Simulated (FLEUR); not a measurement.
**Energy of YSe along an even scaling of the cell**

System: YSe (Fm-3m, 2 atoms in the cell).
Method: Kohn-Sham DFT of a periodic cell, PBE, DFT+U, all-electron, no spin polarisation (FLEUR MaX-R8.1 (later development tree)).

The 5 runs differ only in the geometry, by an even scaling of the cell at fixed fractional positions. The structure derives from an entry of the Crystallography Open Database.

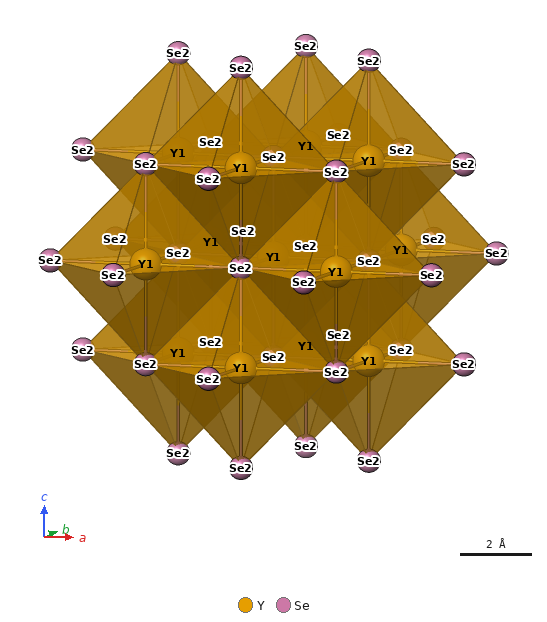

Figure 1. The structure of run 3 (polyhedral view of the cell 4 times as large as that of the calculation, set on its symmetry axes, seen slightly off an axis; polyhedra are completed across the faces of the cell; atoms are numbered from 1 in the order of the input).

### Input of run 3
```
<?xml version="1.0" encoding="UTF-8" standalone="no"?>
<fleurInput fleurInputVersion="0.39">
   <comment>
      YSe                                                                                                 
   </comment>
   <calculationSetup>
      <cutoffs Kmax="3.8" Gmax="11.8" GmaxXC="11.8" numbands="0"/>
      <scfLoop itmax="100" minDistance="0.0002" maxIterBroyd="50" imix="Anderson" alpha="0.05" precondParam="0.0" spinf="2.0" sdNocoIR="T"/>
      <coreElectrons ctail="T" frcor="F" kcrel="0" coretail_lmax="0"/>
      <xcFunctional name="pbe" relativisticCorrections="F"/>
      <magnetism jspins="1"/>
      <soc l_soc="F" theta="0.0" phi="0.0" spav="F"/>
      <expertModes spex="0" secvar="F"/>
      <geometryOptimization l_f="F" forcealpha="1.0" forcemix="BFGS" epsdisp="0.00001" epsforce="0.00001"/>
      <ldaU l_linMix="F" mixParam="0.05" spinf="1.0"/>
   </calculationSetup>
   <cell>
      <bzIntegration valenceElectrons="27.0" mode="hist" fermiSmearingEnergy="0.00183747">
         <kPointListSelection listName="default-1"/>
         <!-- k-points included here -->
         <xi:include xmlns:xi="http://www.w3.org/2001/XInclude" href="kpts.xml"> </xi:include>
      </bzIntegration>
      <!-- symmetry operations included here -->
      <xi:include xmlns:xi="http://www.w3.org/2001/XInclude" href="sym.xml"> </xi:include>
      <bulkLattice scale="1.0000000000">
         <bravaisMatrix>
            <row-1>    0.0000000000000000     5.3885540442968995     5.3885540442968995</row-1>
            <row-2>    5.3885540442968995     0.0000000000000000     5.3885540442968995</row-2>
            <row-3>    5.3885540442968995     5.3885540442968995     0.0000000000000000</row-3>
         </bravaisMatrix>
      </bulkLattice>
   </cell>
   <atomSpecies>
      <species name="Yttrium (Y)" element="Y" atomicNumber="39">
         <mtSphere radius="2.62" gridPoints="879" logIncrement="0.014"/>
         <atomicCutoffs lmax="11" lnonsphr="8"/>
         <electronConfig flipSpins="F">
            <coreConfig>(1s1/2) (2s1/2) (2p1/2) (2p3/2) (3s1/2) (3p1/2) (3p3/2) (3d3/2) (3d5/2)</coreConfig>
            <valenceConfig>(4s1/2) (4p1/2) (4p3/2) (5s1/2) (4d3/2) (4d5/2)</valenceConfig>
            <stateOccupation state="(4d3/2)" spinUp="0.200000" spinDown="0.200000"/>
            <stateOccupation state="(4d5/2)" spinUp="0.300000" spinDown="0.300000"/>
         </electronConfig>
         <energyParameters s="5" p="5" d="4" f="4"/>
         <ldaU l="2" U="5.3" J="0.0" l_amf="F"/>
         <lo type="SCLO" l="0" n="4" eDeriv="0"/>
         <lo type="SCLO" l="1" n="4" eDeriv="0"/>
         <lo type="SCLO" l="1" n="4" eDeriv="1"/>
         <lo type="SCLO" l="3" n="4" eDeriv="2"/>
      </species>
      <species name="Selenium (Se)" element="Se" atomicNumber="34">
         <mtSphere radius="2.22" gridPoints="757" logIncrement="0.016"/>
         <atomicCutoffs lmax="9" lnonsphr="7"/>
         <electronConfig flipSpins="F">
            <coreConfig>(1s1/2) (2s1/2) (2p1/2) (2p3/2) (3s1/2) (3p1/2) (3p3/2)</coreConfig>
            <valenceConfig>(3d3/2) (3d5/2) (4s1/2) (4p1/2) (4p3/2)</valenceConfig>
            <stateOccupation state="(4p1/2)" spinUp="0.666667" spinDown="0.666667"/>
            <stateOccupation state="(4p3/2)" spinUp="1.333333" spinDown="1.333333"/>
         </electronConfig>
         <energyParameters s="4" p="4" d="4" f="4"/>
         <lo type="SCLO" l="2" n="3" eDeriv="0"/>
         <lo type="SCLO" l="0" n="4" eDeriv="2"/>
         <lo type="SCLO" l="1" n="4" eDeriv="2"/>
         <lo type="SCLO" l="3" n="4" eDeriv="2"/>
      </species>
   </atomSpecies>
   <atomGroups>
      <atomGroup species="Yttrium (Y)">
         <relPos label="                   1">1.000/2.000 1.000/2.000 1.000/2.000</relPos>
         <force calculate="T" relaxXYZ="TTT"/>
      </atomGroup>
      <atomGroup species="Selenium (Se)">
         <relPos label="                   2">.0000000000 .0000000000 .0000000000</relPos>
         <force calculate="T" relaxXYZ="TTT"/>
      </atomGroup>
   </atomGroups>
   <output dos="F" band="F" slice="F">
      <checks vchk="F" cdinf="F"/>
      <bandDOS minEnergy="-.5*Htr" maxEnergy="0.5*Htr" sigma="0.015" storeEVData="T"/>
      <vacuumDOS vacdos="F" integ="F" star="F" nstars="0" locx1="0.0" locy1="0.0" locx2="0.0" locy2="0.0" nstm="0" tworkf="0.0"/>
      <unfoldingBand unfoldBand="F" supercellX="1" supercellY="1" supercellZ="1"/>
      <plotting iplot="0" polar="F">
         <plot TwoD="T" vec1="  1.0  0.0  0.0" vec2="  0.0  1.0  0.0" vec3="  0.0  0.0  1.0" zero="  0.0  0.0  0.0" file="plot"/>
      </plotting>
      <chargeDensitySlicing numkpt="0" minEigenval="0.0" maxEigenval="0.0" nnne="0" pallst="F"/>
      <specialOutput eonly="F"/>
      <moessbauerParams electricFieldGradient="T" isomerShift="T" coreHyperfine="T" valenceHyperfine="T"/>
      <magneticCircularDichroism mcd="F" energyLo="-10.0" energyUp="0.0"/>
   </output>
  <!-- We include the file relax.xml here to enable relaxations (see documentation) -->
  <xi:include xmlns:xi="http://www.w3.org/2001/XInclude" href="relax.xml"> <xi:fallback/> </xi:include>
</fleurInput>
```

Command:
```bash
inpgen -f crystal.txt -profile fastHighL; fleur_MPI
```

Lattice vectors (Å) and fractional positions of run 3:
```
   0.000000    2.851500    2.851500
   2.851500    0.000000    2.851500
   2.851500    2.851500    0.000000
Y   0.500000  0.500000  0.500000
Se  0.000000  0.000000  0.000000
```

Run 4 has the same physical settings and fractional positions; its lattice vectors (Å) are:
```
   0.000000    2.889024    2.889024
   2.889024    0.000000    2.889024
   2.889024    2.889024    0.000000
```

### Results, with one run withheld

| run | volume per atom (Å³) | free energy per atom, from the lowest run given (meV) |
| --- | --- | --- |
| 1 | 21.795 | 161.00 |
| 2 | 22.258 | 117.28 |
| 3 | 23.186 | 51.97 |
| 4 | 24.113 | ? |
| 5 | 24.577 | 0.00 |

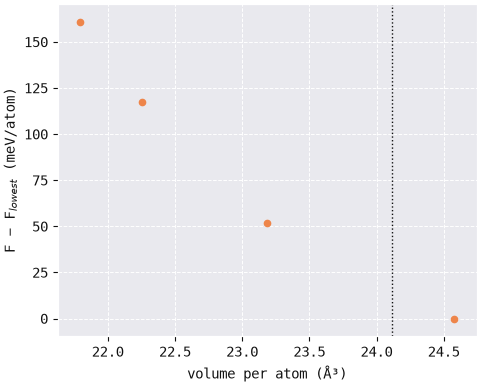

Figure 2. Free energy per atom of the runs given; the dotted line marks run 4.

Estimate the energy of run 4 from the others.

A quadratic polynomial in V^(−2/3) (the Birch–Murnaghan form), fitted to the 4 runs given, misses them by at most 0.03 meV per atom. With x = V^(−2/3) − 0.12396 Å⁻², it reads F = 68.351 + 17793 x + 1.0105e+06 x² (meV per atom). At run 4 it gives 11.93 meV per atom, and the run itself gives 12.03. The fit has no minimum inside this range.

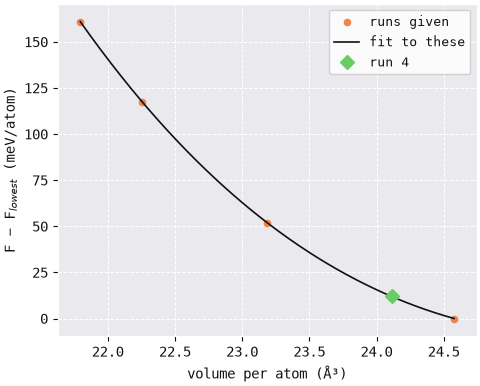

Figure 3. The fit and the withheld run.

### Output (run 4)
```
Welcome to FLEUR        (www.flapw.de)
      MaX-Release 8.1          (www.max-centre.eu)

 ========== k-point set info ==========
 Selected k-point list: default-1
 k-point list type: mesh
 8 x 8 x 8
 Number of k points: 29

 ------------Calculation Setup---------------------------
 Number of MPI-tasks      :            1
 Number of PE/node        :            1
 Number of OMP-threads    :            1
 Most efficient MPI parallelization for:
           1          29
 Additional eigenvalue parallelization possible
 Number of basis functions:          370
 Approximate size of matrices (H+S) per k-point:         0.002 GB
 --------------------------------------------------------
 no density matrix found ... skipping LDA+U
 Reset of history

 Iteration:     1   Distance:       3.75549680 me/bohr^3

 Iteration:     2   Distance:       4.56727569 me/bohr^3

 Iteration:     3   Distance:       4.12828045 me/bohr^3

 Iteration:     4   Distance:       2.04532633 me/bohr^3

 Iteration:     5   Distance:       1.36882763 me/bohr^3

 Iteration:     6   Distance:       0.80180047 me/bohr^3

 Iteration:     7   Distance:       0.14495839 me/bohr^3

 Iteration:     8   Distance:       0.12264743 me/bohr^3

 Iteration:     9   Distance:       0.02706369 me/bohr^3

 Iteration:    10   Distance:       0.00384287 me/bohr^3

 Iteration:    11   Distance:       0.00370065 me/bohr^3

 Iteration:    12   Distance:       0.00046046 me/bohr^3

 Iteration:    13   Distance:       0.00049248 me/bohr^3

 Iteration:    14   Distance:       0.00008033 me/bohr^3

 ********************************************************************
 Run finished successfully
 Stop message:
   all done
 ********************************************************************
```

Cost: 5 timed runs behind this (PBE+U equation of state; inputs of 2 atoms) took 24 to 27 s of wall time each (median 25 s), on one thread of Arm Neoverse V1. The hosts were shared with other jobs, which can slow a run.
